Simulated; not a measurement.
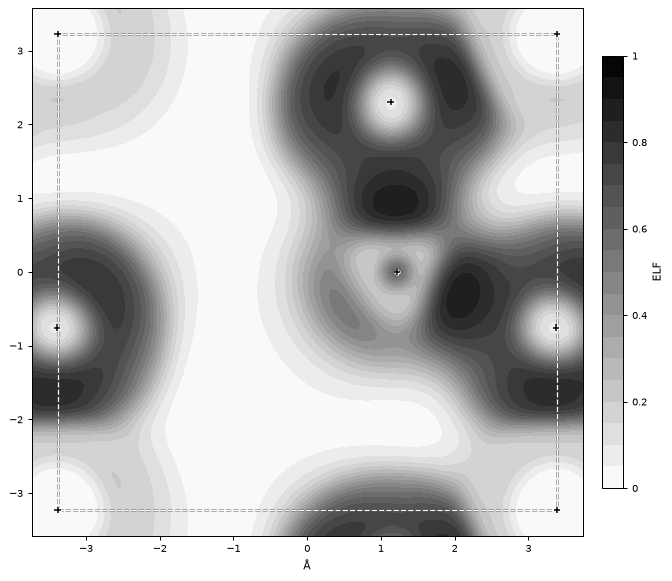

The ELF on a plane through atoms (crosses mark nuclei in the plane).

Method: DFT, PBE with spin-orbit coupling, plane waves, PAW.

Candidates:
A. ZnCu₂SiSe₄, a = 7.74 Å, b = 6.77 Å, c = 6.45 Å, α = 90.00°, β = 90.00°, γ = 90.00°. Space group Pmn2₁; a cell that goes back to a database of computed crystals (as listed there, or changed since), not necessarily the ambient phase; started from the database structure prototype, which need not be the ambient phase; computed pressure about 2 GPa in this cell.
B. RbAuI₄O₁₂, a = 13.64 Å, b = 5.54 Å, c = 8.40 Å, α = 90.00°, β = 108.79°, γ = 90.00°. Space group C2; a cell that goes back to a database of computed crystals (as listed there, or changed since), not necessarily the ambient phase; started from the database structure prototype, which need not be the ambient phase; not relaxed (largest force 1.0 eV/Å); computed pressure about 5 GPa in this cell.
C. K₂PtI₆, a = 7.66 Å, b = 7.66 Å, c = 11.94 Å, α = 90.00°, β = 90.00°, γ = 90.00°. Space group P4/mnc; a cell that goes back to a database of computed crystals (as listed there, or changed since), not necessarily the ambient phase; started from the database structure prototype, which need not be the ambient phase.

> Which system is this?

Candidate A: ZnCu₂SiSe₄ on the (100) plane of the conventional cell, which holds Zn, Si and Se. Si–Se (2.29 Å): the ELF peaks at about 0.90 between the atoms; a shared electron pair. Zn–Se (2.43 Å): the ELF is about 0.60 at the midpoint.

Run times: 3 timed runs behind this (inputs of 16 to 18 atoms) took 17 to 34 s of wall time each, on one NVIDIA H100 GPU, with 2 to 4 threads of AMD EPYC 7R13 (Zen 3). The hosts were shared, so the times are rough. The program was a development build.
